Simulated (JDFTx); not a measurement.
**A series of single points on ThP**

System: ThP (Fm-3m, 2 atoms in the cell).
Method: Kohn-Sham DFT of a periodic cell, PBE, PseudoDojo-SR-PBE-0.5-standard + unnamed-code-NC-SR-PBE, no spin polarisation (JDFTx 1.7.0 (patched build)).

The 6 runs differ only in the geometry, by an even scaling of the cell at fixed fractional positions. The structure derives from an entry of the Crystallography Open Database.

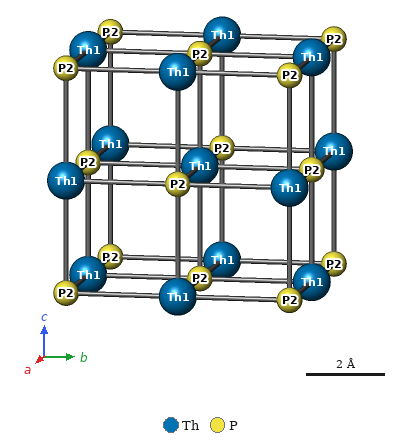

Figure 1. The structure of run 4 (ball-and-stick view of the cell 4 times as large as that of the calculation, set on its symmetry axes, seen slightly off an axis; atoms are numbered from 1 in the order of the input).

## Input of run 4
```
lattice \
    0.0000000000     5.5393264672     5.5393264672 \
    5.5393264672     0.0000000000     5.5393264672 \
    5.5393264672     5.5393264672     0.0000000000
coords-type Lattice
ion Th     0.5000000000     0.5000000000     0.5000000000 1
ion P      0.0000000000     0.0000000000     0.0000000000 1

ion-species pseudo/Th.upf
ion-species pseudo/P.upf
elec-cutoff 35 280
elec-ex-corr gga-PBE
kpoint-folding 8 8 8
elec-smearing Fermi 0.0018374661
elec-n-bands 20
electronic-SCF nIterations 100 energyDiffThreshold 1e-09
electronic-minimize nIterations 30 energyDiffThreshold 1e-7
forces-output-coords Cartesian

dump-name run.$VAR
dump End Ecomponents EigStats BandEigs Kpoints Forces Stress
```

Command:
```bash
jdftx -c 1 -i ThP.in -o ThP.out
```

Run 2 differs from it as follows:
```diff
-    0.0000000000     5.5393264672     5.5393264672 \
-    5.5393264672     0.0000000000     5.5393264672 \
-    5.5393264672     5.5393264672     0.0000000000
+    0.0000000000     5.4659492650     5.4659492650 \
+    5.4659492650     0.0000000000     5.4659492650 \
+    5.4659492650     5.4659492650     0.0000000000
```

## Results, with one run withheld

| run | volume per atom (Å³) | free energy per atom, from the lowest run given (meV) | pressure (GPa) |
| --- | --- | --- | --- |
| 1 | 23.705 | 32.04 | 7.50 |
| 2 | 24.199 | ? | ? |
| 3 | 24.693 | 2.94 | 2.12 |
| 4 | 25.187 | 0.00 | −0.18 |
| 5 | 25.681 | 3.79 | −2.25 |
| 6 | 26.175 | 13.65 | −4.13 |

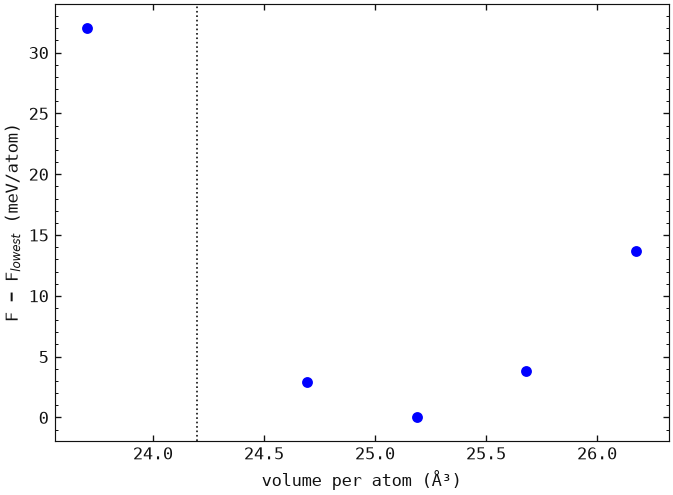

Figure 2. Free energy per atom of the runs given; the dotted line marks run 2.

What should run 2 give?

A cubic polynomial in V^(−2/3) (the Birch–Murnaghan form), fitted to the 5 runs given, misses them by under 0.01 meV per atom. With x = V^(−2/3) − 0.11676 Å⁻², it reads F = 0.074213 + 748.34 x + 1.4576e+06 x² + 1.696e+06 x³ (meV per atom). At run 2 it gives 13.35 meV per atom, and the run itself gives 13.35. The slope of the fit gives a pressure −dF/dV of 4.67 GPa there, and the run prints 4.67 GPa. The fit has its minimum at 25.147 Å³ per atom, where V d²F/dV² gives 112 GPa: the bulk modulus at this level, since symmetry fixes the shape and the positions.

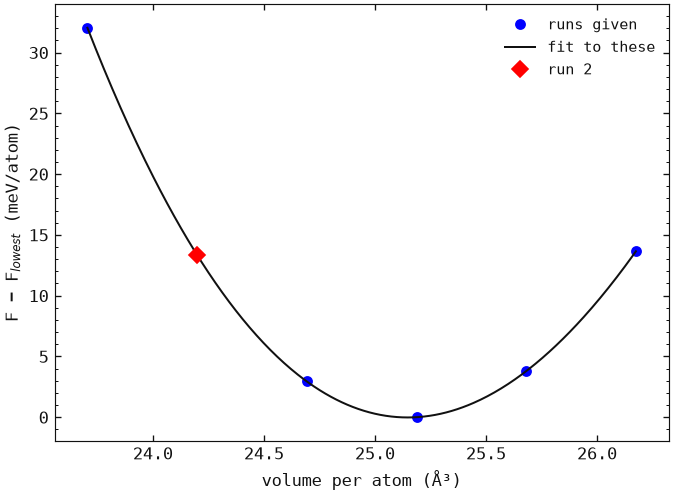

Figure 3. The fit and the withheld run.

## Some lines of the output (run 2)
```
[...]
unit cell volume = 326.608
     Etot =     -177.5914511158529763
        F =     -177.5919420863590119
	HOMO-LUMO gap: +0.003341
	Optical gap  : +0.044231 at state 5 ( [ +0.000000 +0.125000 +0.125000 ] spin 0 )
```

Notes: Spin–orbit coupling is left out, which matters for Th.

Time and hardware: 6 timed runs behind this (PBE equation of state; inputs of 2 atoms) took 2.3 to 3.5 min of wall time each (median 2.7 min), on one thread of Intel Xeon 6975P-C (Granite Rapids). The hosts were shared with other jobs.
